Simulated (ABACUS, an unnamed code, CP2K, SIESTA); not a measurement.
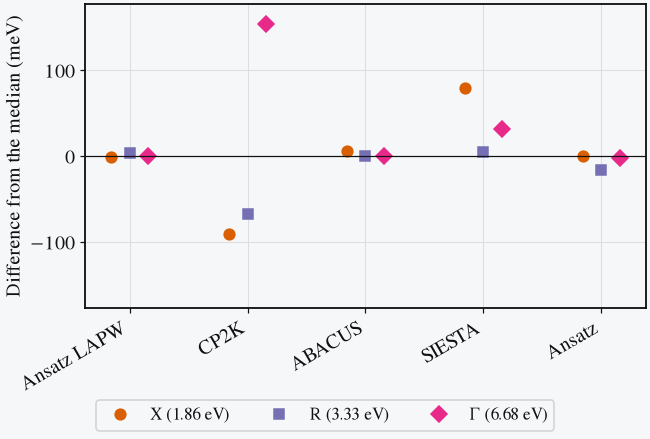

Direct gap at each named k point, for CsCl-type TlI, space group Pm-3m, 2 atoms in the cell; cubic a = 4.198 Å. Five runs by four programs used PBEsol (no spin polarisation, no spin-orbit coupling) on the same cell and 6×6×6 k mesh. The plot shows each result less the median of the plane-wave and all-electron runs, which the legend gives. The smallest gap over all k points computed is less than these values: 1.51 eV in the unnamed code, from the valence top at (0.167, 0.167, 0.167) in reduced coordinates to the conduction bottom at R.

What spread should one expect between these programs?

Answer. The plane-wave and all-electron programs (unnamed code, unnamed-code LAPW and ABACUS) agree within 20 meV at these points. SIESTA departs by up to +79 meV (at X) and CP2K departs by up to +154 meV (at Γ).

| program | kind | valence electrons | X (eV) | R (eV) | Γ (eV) |
| --- | --- | --- | --- | --- | --- |
| unnamed-code LAPW | all-electron | – | 1.862 | 3.332 | 6.678 |
| CP2K | local basis | 20 | 1.772 | 3.261 | 6.832 |
| ABACUS | plane waves | 20 | 1.869 | 3.328 | 6.678 |
| SIESTA | local basis | 20 | 1.942 | 3.333 | 6.709 |
| unnamed code | plane waves | 20 | 1.863 | 3.312 | 6.676 |

Settings. all-electron LAPW, Fermi-Dirac smearing of 0.05 eV (unnamed code). POTENTIAL_UZH Tl GTH-PBE-q13, I GTH-PBE-q7; TZVP-MOLOPT-PBE-GTH basis, Fermi-Dirac smearing of 0.05 eV (CP2K). PseudoDojo NC SR 0.4.1 PBEsol standard, 966 eV cutoff, Fermi-Dirac smearing of 0.05 eV (ABACUS 3.10.1). PseudoDojo 0.4 standard (PBEsol files), Fermi-Dirac smearing of 0.05 eV (SIESTA). JTH PAW, 1800 eV cutoff, fixed occupations (unnamed code).

Spin-orbit coupling is left out, which matters for Tl and I. SIESTA and CP2K: the basis of atomic orbitals isn't converged, which shifts gaps and empty levels. The unnamed code: the PAW data sets were made with another functional. CP2K: the potentials were made for another functional.

Time and hardware: PBEsol single point in the unnamed code, 7.7 s on one thread. The hosts were shared with other jobs. The unnamed code was a development build.
